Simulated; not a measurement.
MnNi: several calculations on one system

Part 1: Relaxation

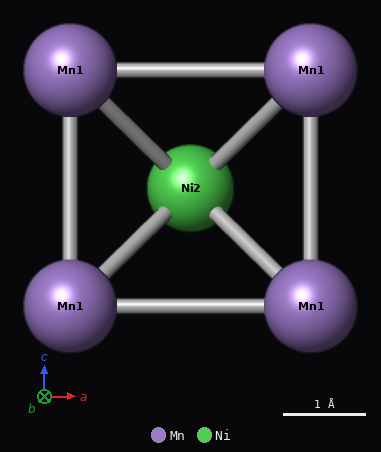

Starting structure of solid MnNi (set up in P4/mmm). A ball-and-stick model of the cell of the calculation, seen along the b axis.

Case: biaxial strain in the a-b plane of +1.0 %; c and atoms relaxed.

Level of theory: DFT PBE, scalar-relativistic, plane waves, PAW.

Input file:
```yaml
crystal:
  lattice:
    - [2.950933763, 0.0, 0.0]
    - [0.0, 2.950933763, 0.0]
    - [0.0, 0.0, 2.896193998]
  atoms:
    - { symbol: Mn, position: [0.0, 0.0, 0.0], spin: 3.81 }
    - { symbol: Ni, position: [0.5, 0.5, 0.5], spin: 0.93 }
basis:
  ecutwfc: 420
kpoints:
  mp_grid: { grid: [14, 14, 14] }
hamiltonian:
  xc: pbe
scf:
  occupations: { method: gaussian, width: 0.1 }
output:
  forces: true
  stress: true
  eigenvalues: true
  populations: true
magnetization:
  spin_polarized: true
relax:
  adjacent_minimum: "off"
  f_tol: 0.008
  max_steps: 40
  cell: { stress_tol: 0.05, fix: [a, b, gamma] }
```

Question: Predict the outcome.

Answer: The energy falls by 1.5 meV per cell of the calculation in 3 accepted moves (4 points after the start). All forces vanish by symmetry, so only the cell relaxes. Pressure: −1.93 GPa at the start and −0.43 GPa at the end. The SCF was repeated once at an unchanged geometry on a basis and grid sized afresh for the cell, which shifted the energy by 0.1 meV per cell of the calculation at most. The atoms keep their places relative to the cell (all moves are under 0.005 Å). The volume changes by −1.1 %, with a = b unchanged at 2.951 Å, c 2.896 → 2.865 Å (−1.1 %). Some distances before and after: Ni2–Ni2 2.896 → 2.865 Å, Mn1–Mn1 2.896 → 2.865 Å, Mn1–Ni2 2.540 → 2.531 Å. The space group stays P4/mmm (No. 123). The run took about 2.1 core-minutes on a shared host.

The end point in the same view:

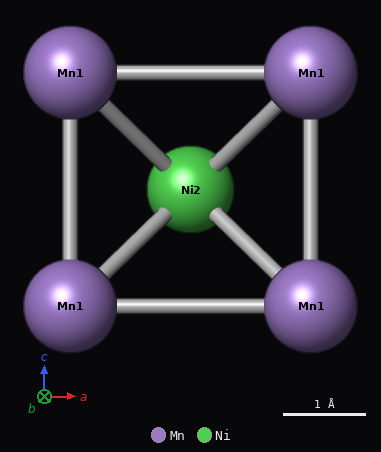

Part 2: Relaxation

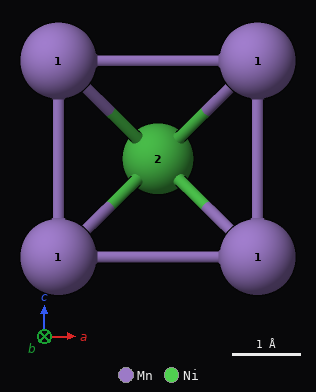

Starting structure of a crystal of MnNi (set up in P4/mmm). Style: ball-and-stick. Shown: the cell of the calculation, along the b axis.

Computed with DFT PBE, scalar-relativistic, plane waves, PAW.

The input:
```yaml
crystal:
  lattice:
    - [2.92831621, 0.0, 0.0]
    - [0.0, 2.92831621, 0.0]
    - [0.0, 0.0, 2.8891157]
  atoms:
    - { symbol: Mn, position: [0.0, 0.0, 0.0], spin: 3.78 }
    - { symbol: Ni, position: [0.5, 0.5, 0.5], spin: 0.96 }
basis:
  ecutwfc: 420
kpoints:
  mp_grid: { grid: [14, 14, 14] }
hamiltonian:
  xc: pbe
scf:
  occupations: { method: gaussian, width: 0.1 }
output:
  forces: true
  stress: true
  eigenvalues: true
  populations: true
magnetization:
  spin_polarized: true
relax:
  adjacent_minimum: "off"
  f_tol: 0.005
  max_steps: 80
  cell: { stress_tol: 0.05 }
```

Question: Predict the outcome.

Answer: The energy falls by 0.3 meV per cell of the calculation in 5 accepted moves (6 points after the start). All forces vanish by symmetry, so only the cell relaxes. Pressure: 0.57 GPa at the start and 0.00 GPa at the end. At 1 point the geometry stayed and the basis and grid were re-selected for the new cell (energy shift of less than 0.05 meV per cell of the calculation at most each time). No atom moves by more than 0.005 Å relative to the cell. Cell: a = b 2.928 → 2.922 Å (−0.2 %), c 2.889 → 2.914 Å (+0.9 %). Volume +0.4 %. Among the contacts that change: Ni2–Ni2 2.889 → 2.914 Å, Mn1–Mn1 2.889 → 2.914 Å, Mn1–Mn1 (another image) 2.928 → 2.922 Å, Ni2–Ni2 (another image) 2.928 → 2.922 Å. The space group (tolerance 0.01 Å) goes from P4/mmm (No. 123) to Pm-3m (No. 221). The run took of the order of 2.9 core-minutes on a shared host.

The end point in the same view:

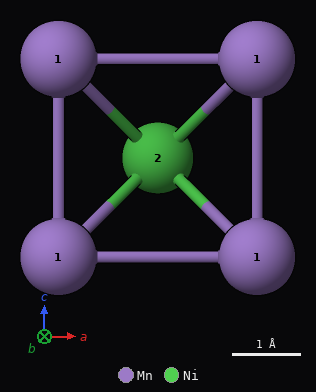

Part 3: Series

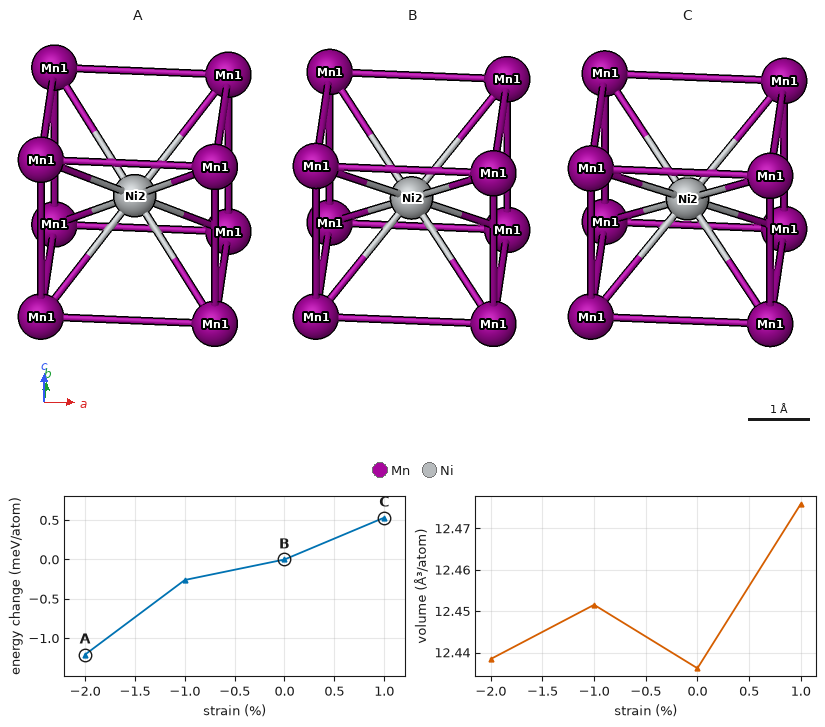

Members of a series of calculations on crystalline MnNi (set up in P4/mmm), marked on the first curve. The picture is a ball-and-stick view of the cell of the calculation, seen from a free direction.

Level of theory: DFT PBE, scalar-relativistic, plane waves, PAW. Set-up: plane-wave cutoff 420 eV; k-point mesh 14 × 14 × 14; occupations gaussian; smearing width 0.1 eV; collinear spin.

> Which kind of strain is it, and how does the structure respond?

Biaxial strain in the a–b plane, c and atoms relaxed. A (strain −2.0 %): energy change −1.2 meV/atom, volume 12.44 Å³ per atom. B (strain 0.0 %): energy change 0.0 meV/atom, volume 12.44 Å³ per atom. C (strain 1.0 %): energy change 0.5 meV/atom, volume 12.48 Å³ per atom. The rest compares A with C. The drawn cell changes as follows: a = b 2.863 → 2.951 Å (+3.1 %), c 3.034 → 2.865 Å (−5.6 %); the volume changes by +0.3 %. Near-neighbour distances before and after: Mn–Mn 3.034 → 2.865 Å, Ni–Ni 3.034 → 2.865 Å, Mn–Mn 2.863 → 2.951 Å.
